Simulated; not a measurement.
CSeN: several calculations on one system

## 1. Relaxation

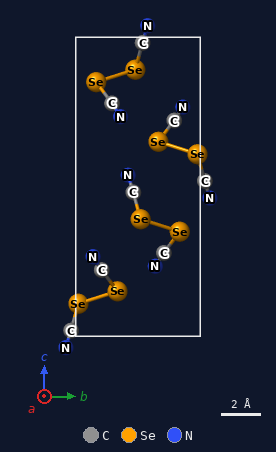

Starting structure of crystalline CSeN (set up in P2_12_12_1). Style: ball-and-stick. Shown: the cell of the calculation, along the a axis.

These are results of an electronic-structure code, DFT PBEsol, scalar-relativistic, plane waves, PAW, not measurements.

The input:
```yaml
crystal:
  lattice:
    - [5.083124, 0.0, 0.0]
    - [0.0, 6.5357, 0.0]
    - [0.0, 0.0, 15.702506]
  atoms:
    - { symbol: C, position: [0.149041, 0.962888, 0.019036] }
    - { symbol: C, position: [0.350959, 0.037112, 0.519036] }
    - { symbol: C, position: [0.850959, 0.462888, 0.480964] }
    - { symbol: C, position: [0.117625, 0.791637, 0.721334] }
    - { symbol: C, position: [0.649041, 0.537112, 0.980964] }
    - { symbol: C, position: [0.382375, 0.208363, 0.221334] }
    - { symbol: C, position: [0.882375, 0.291637, 0.778666] }
    - { symbol: C, position: [0.617625, 0.708363, 0.278666] }
    - { symbol: Se, position: [0.138473, 0.335538, 0.150291] }
    - { symbol: Se, position: [0.42452, 0.478526, 0.891335] }
    - { symbol: Se, position: [0.861527, 0.835538, 0.349709] }
    - { symbol: Se, position: [0.361527, 0.664462, 0.650291] }
    - { symbol: Se, position: [0.07548, 0.521474, 0.391335] }
    - { symbol: Se, position: [0.92452, 0.021474, 0.108665] }
    - { symbol: Se, position: [0.638473, 0.164462, 0.849709] }
    - { symbol: Se, position: [0.57548, 0.978526, 0.608665] }
    - { symbol: "N", position: [0.287615, 0.921635, 0.961721] }
    - { symbol: "N", position: [0.544299, 0.139423, 0.266034] }
    - { symbol: "N", position: [0.955701, 0.860577, 0.766034] }
    - { symbol: "N", position: [0.455701, 0.639423, 0.233966] }
    - { symbol: "N", position: [0.712385, 0.421635, 0.538279] }
    - { symbol: "N", position: [0.787615, 0.578365, 0.038279] }
    - { symbol: "N", position: [0.044299, 0.360577, 0.733966] }
    - { symbol: "N", position: [0.212385, 0.078365, 0.461721] }
basis:
  ecutwfc: 420
kpoints:
  mp_grid: { grid: [6, 4, 2] }
hamiltonian:
  xc: pbesol
scf:
  occupations: { method: gaussian, width: 0.02 }
output:
  forces: true
  stress: true
  eigenvalues: true
  write_density: true
  write_potential: true
  elf: true
  volumetric_format: npy
relax:
  adjacent_minimum: "off"
  f_tol: 0.005
  max_steps: 80
  cell: { stress_tol: 0.05 }
```

Run as
```bash
dft run input.yaml --threads 4 --pin off --max-ram 9216MiB --backend cpu --events-out ev --progress --plain --runs-dir out
```

Question: Predict the outcome.

Answer: The largest moves relative to the cell, 0.49 Å, are those of N18, N19, N20 and N23. N23 goes along [2 2 1]. By element the largest moves are N 0.49 Å, Se 0.32 Å, C 0.32 Å. The drawn cell changes as follows: a 5.083 → 5.273 Å (+3.7 %), b 6.536 → 6.417 Å (−1.8 %), c 15.703 → 15.349 Å (−2.2 %); the volume changes by −0.4 %. Some distances before and after: C4–Se12 1.863 → 1.841 Å, Se10–Se15 2.413 → 2.394 Å, C1–Se14 1.852 → 1.835 Å, C1–N17 1.174 → 1.170 Å. The space group stays P2_12_12_1 (No. 19). After 16 accepted moves (19 points after the start) the energy has fallen by 10.3 meV per atom. Largest force component left free by the constraints: 0.45 eV/Å at the start, 0.0037 eV/Å at the end. The pressure goes from −1.85 to 0.01 GPa. The line search rejected the trial step at point 15 of the run, counted from 0. The SCF was repeated twice at an unchanged geometry on a basis and grid sized afresh for the cell, which shifted the energy by 0.1 meV per atom at most.

After the run, drawn alike:

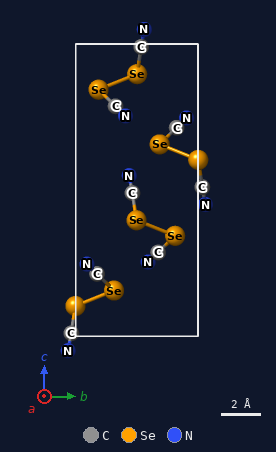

## 2. Dynamics

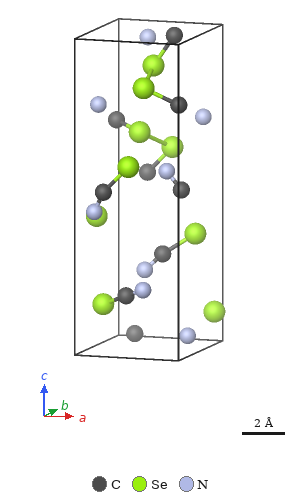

Starting frame of a dynamics run of a 24-atom cell of CSeN. It starts from the last geometry of an earlier run, with fresh velocities. A ball-and-stick model of the simulation cell, seen slightly off an axis.

Computed with DFT PBEsol, scalar-relativistic, plane waves, PAW.

The input:
```yaml
crystal:
  lattice:
    - [5.342215774, 0.0, 0.0]
    - [0.0, 6.5011105006, 0.0]
    - [0.0, 0.0, 15.5513628033]
  atoms:
    - { symbol: C, position: [0.1789681197, 0.9408635982, 0.0116347617] }
    - { symbol: C, position: [0.2753443161, 0.0028052019, 0.5199186562] }
    - { symbol: C, position: [0.8358348124, 0.4503377485, 0.5089083202] }
    - { symbol: C, position: [0.0571354777, 0.8141088883, 0.6937199697] }
    - { symbol: C, position: [0.7228797936, 0.5576624239, 0.9889692708] }
    - { symbol: C, position: [0.4208573812, 0.1741308315, 0.1842747106] }
    - { symbol: C, position: [0.8729833272, 0.3049830378, 0.7873653957] }
    - { symbol: C, position: [0.5638565836, 0.6680590551, 0.2880095518] }
    - { symbol: Se, position: [0.1506545062, 0.2948929726, 0.1450813267] }
    - { symbol: Se, position: [0.5191012535, 0.5654892336, 0.8893379145] }
    - { symbol: Se, position: [0.8359876328, 0.7683190652, 0.3505305696] }
    - { symbol: Se, position: [0.340757593, 0.6713569521, 0.6688821798] }
    - { symbol: Se, position: [0.0147974437, 0.4660614368, 0.4106719532] }
    - { symbol: Se, position: [0.9345808024, 0.9671983173, 0.0930879899] }
    - { symbol: Se, position: [0.57792308, 0.2035608483, 0.8415533992] }
    - { symbol: Se, position: [0.5182735612, -0.0032868243, 0.6042379377] }
    - { symbol: "N", position: [0.3263041942, 0.8916935243, 0.9551840236] }
    - { symbol: "N", position: [0.6118729858, 0.1087700865, 0.20977899] }
    - { symbol: "N", position: [0.858972715, 0.8940545798, 0.7122428247] }
    - { symbol: "N", position: [0.4332287903, 0.5698424629, 0.2413343787] }
    - { symbol: "N", position: [0.6974366378, 0.44648563, 0.5661350394] }
    - { symbol: "N", position: [0.8657157935, 0.5226322621, 0.0437925658] }
    - { symbol: "N", position: [0.0616176002, 0.3934133635, 0.768769844] }
    - { symbol: "N", position: [0.174526087, 0.0355917448, 0.4538146428] }
basis:
  ecutwfc: 420
kpoints:
  mp_grid: { grid: [2, 2, 1], shift: [0.5, 0.5, 0.0] }
hamiltonian:
  xc: pbesol
scf:
  occupations: { method: fermi_dirac, width: 0.1293 }
  lower_state_search: "off"
  convergence: { dr2_threshold: 1.0e-07 }
output:
  forces: true
  stress: true
md:
  timestep: 2.0
  n_steps: 79
  ensemble: nvt_langevin
  temperature: 1500.0
  initial_velocities: maxwell_boltzmann
  seed: 27238
  friction: 0.02
```

Launched with:
```bash
dft run input.yaml --threads 4 --pin off --max-ram 9216MiB --backend cpu --events-out ev --progress --plain --runs-dir out
```

Q: Predict how the run goes.

A: The mean temperature in the second half is 1394 K (standard deviation 234 K). The potential energy in the second half lies on average 66.4 meV per atom above the first frame. The mean pressure there is 0.7 GPa. In the second half of the run the atoms are, in the root-mean-square, this far from where they began (common drift taken out): N 0.65 Å, C 0.44 Å, Se 0.36 Å. The heavy atoms stay within a fraction of a molecule's size of their starting places; so short a run doesn't tell a liquid from a solid.

Along the run (each row but the first and the last is the mean over the interval that it begins):

```csv
time (fs),potential energy (meV/atom),T (K),p (GPa)
0.0,0.0,1438,-1.0
26.0,49.3,1256,0.8
52.0,75.0,1081,-1.3
78.0,48.3,1259,0.6
104.0,78.2,1257,-0.6
130.0,69.9,1605,1.7
156.0,94.7,1596,2.6
```

The paths of the atoms:

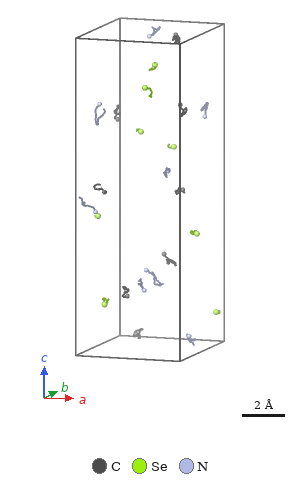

Cost: 7.1 min on 4 threads of Arm Neoverse V1, on a shared host, peak memory 1.1 GiB.

## 3. Dynamics

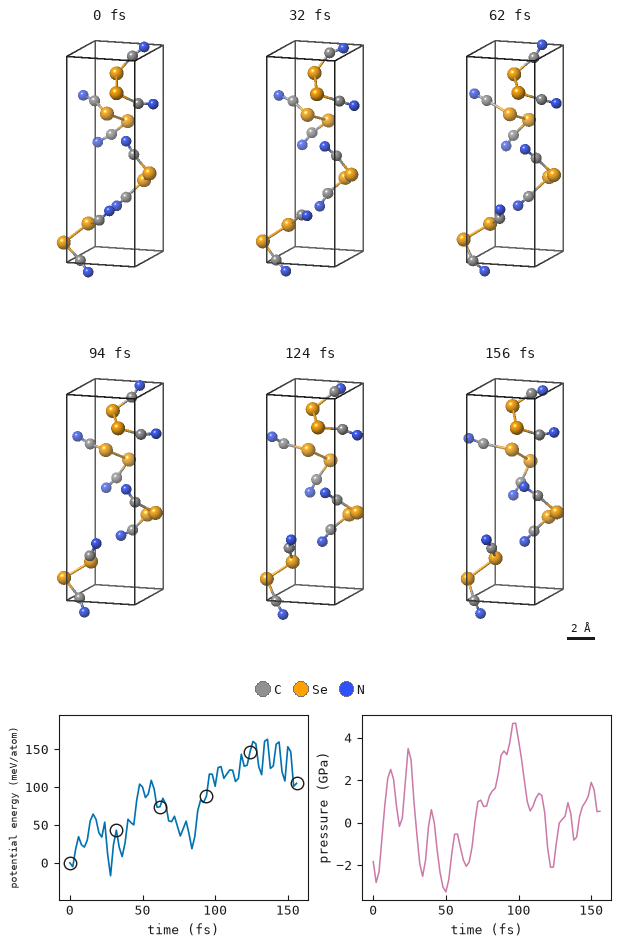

Molecular dynamics of a 24-atom cell of CSeN, 156 fs long. It starts from the last geometry of an earlier run, with fresh velocities. Frames and the history of the run. A ball-and-stick model of the simulation cell, seen slightly off an axis. Atoms that leave the cell re-enter on the other side.

Computed with DFT PBEsol, scalar-relativistic, plane waves, PAW. Set-up: plane-wave cutoff 420 eV; k-point mesh 2 × 2 × 1; Fermi-Dirac smearing 0.172 eV; volume 1.12 times that of the reference cell; Langevin thermostat (NVT); set temperature 2000 K; time step 2 fs; friction 0.02 per fs.

**What do the frames and curves show?**

Root-mean-square distances from the starting positions over the second half, with the common drift of all atoms taken out: N 1.09 Å, C 0.74 Å, Se 0.50 Å. The heavy atoms stay within a fraction of a molecule's size of their starting places; so short a run doesn't tell a liquid from a solid. The mean temperature in the second half is 2121 K (standard deviation 151 K). The potential energy still changes at the end, so equilibrium isn't shown. The potential energy in the second half lies on average 113 meV per atom above the first frame. The mean pressure there is 1.2 GPa.

Cost: 7.8 min on 4 threads of Arm Neoverse V1, with other jobs on the host, peak memory 1.1 GiB.
